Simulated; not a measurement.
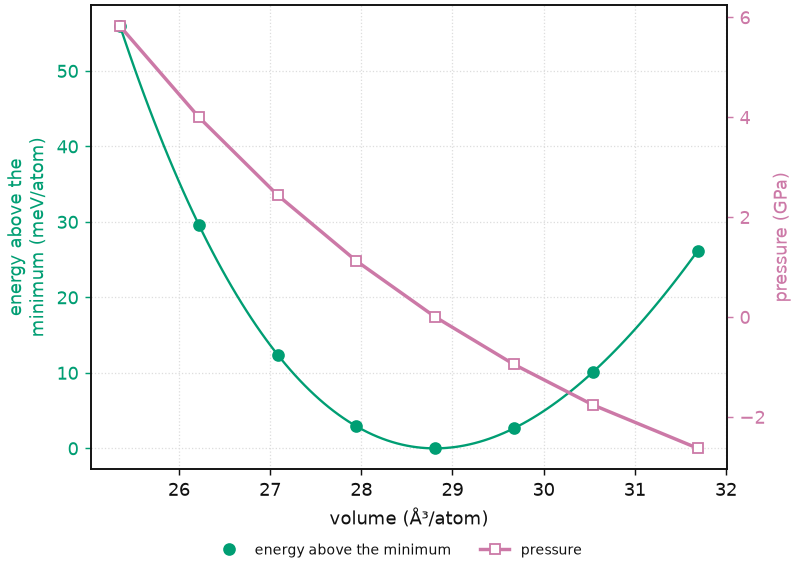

The picture above shows the energy above the minimum and pressure against volume for CaIn, space group Pm-3m (No. 221).

Cell as given: a = 3.862 Å, b = 3.862 Å, c = 3.862 Å, α = 90.00°, β = 90.00°, γ = 90.00°; 2 atoms.

Computed with an electronic-structure code: third-order Birch-Murnaghan fit to density functional energies at scaled volumes of the given relaxed cell, shape and atoms relaxed at each volume (as far as symmetry leaves them free); energies count from the fitted minimum; plane waves with PAW datasets, Γ-centred k mesh. Level: PBE, no spin polarisation.

| setting | value |
| --- | --- |
| wave cutoff | 420 eV |
| k mesh | 12×12×12 |
| occupations | Gaussian |
| smearing width | 0.1 eV |

### Give the fitted equation-of-state parameters.

A third-order Birch–Murnaghan fit gives V0 = 28.81 Å³/atom, B0 = 34.5 GPa and B′ = 4.4.

### What does the pressure do across the range?

It falls from 5.82 GPa at volume 25.354 Å³/atom to −2.63 GPa at 31.692 Å³/atom, and changes sign near 28.8 Å³/atom.

### Is there a gap?

No, the levels on the k mesh show a metal at every point.

Wall time of the runs with 2 atoms in the input, where recorded: PBE single point (7 runs), 2.7 to 3.4 s each on one thread (processor not recorded); PBE cell relaxation, 11 s on 2 threads of Arm Neoverse V1. Each time covers all that its run computed. Some hosts were shared, so the times are rough. The program was a development build.
